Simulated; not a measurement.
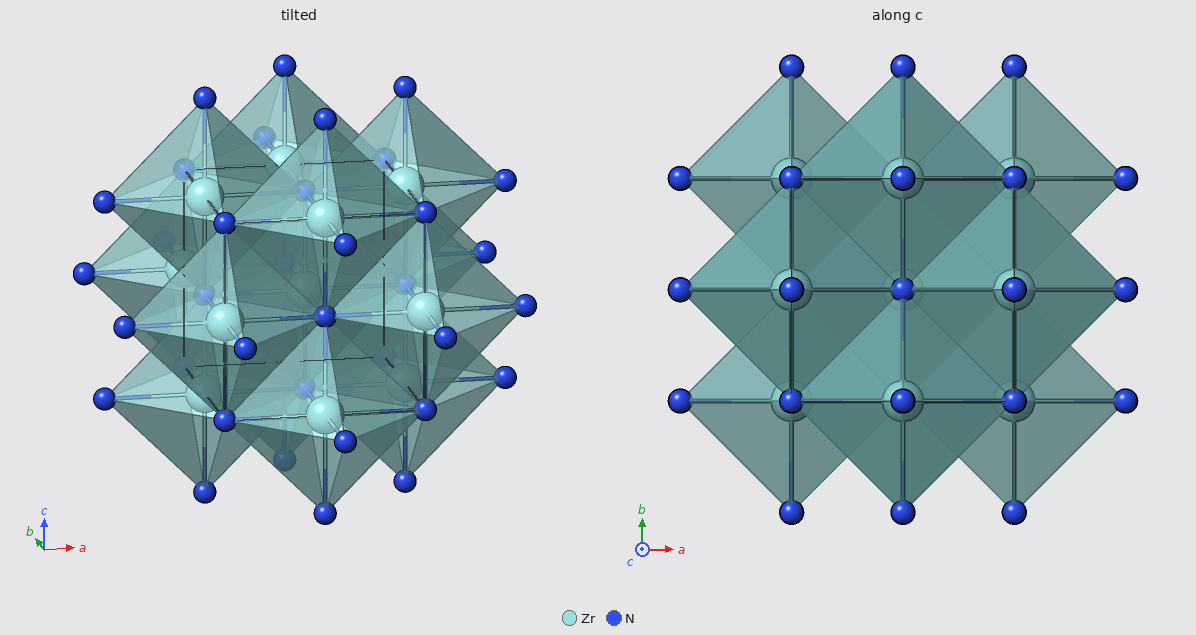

Crystal structure, polyhedral style, seen slightly off an axis and along the c axis. One conventional unit cell is framed, with atoms on its boundary repeated. Some neighbours outside the box are added.

ZrN, rock salt (NaCl type), space group Fm-3m (No. 225), a = 4.595 Å, b = 4.595 Å, c = 4.595 Å, α = 90.00°, β = 90.00°, γ = 90.00°. The model was built from a structure as deposited in the Crystallography Open Database. Earlier steps of the study may have refined or changed the cell and positions. An electronic-structure calculation with the program was run on it.

This one geometry was computed with an electronic-structure code (DFT, plane waves, PAW) at four levels of theory: r2SCAN, PBE, PBEsol and PBE with spin-orbit coupling.

> Which level gives the highest pressure at this volume, and what does that say about its equilibrium volume?

Highest: PBE (0.0 GPa) and PBE with spin-orbit coupling (0.0 GPa), which points to the largest equilibrium volume. Lowest, with the smallest volume: PBEsol (-7.1 GPa). Levels within 0.5 GPa of each other can't be told apart.

> How does the band gap change with the level of theory?

All levels give a metal.

> Collect the results in a table.

| level | cutoff (eV) | k-mesh of the run's cell | gap (eV) | pressure (GPa) |
| --- | --- | --- | --- | --- |
| r2SCAN | 500 | 16×16×16 | metal | -1.5 |
| PBE | 420 | 16×16×16 | metal | 0.0 |
| PBEsol | 420 | 16×16×16 | metal | -7.1 |
| PBE with spin-orbit coupling | 420 | 16×16×16 | metal | 0.0 |

Gaps are taken on the k-mesh, the band path or extra points of each run.

Wall time of the runs with 2 atoms in the input: PBE single point, 18 s; PBEsol single point, 24 s; PBE single point with spin-orbit coupling, 26 s; r2SCAN single point, 30 s. They ran on one thread of Arm Neoverse V1 or Intel Xeon Platinum 8259CL (Skylake/Cascade Lake). The times give a sense of scale, and aren't a controlled comparison. The hosts were shared, and the program was a development build.
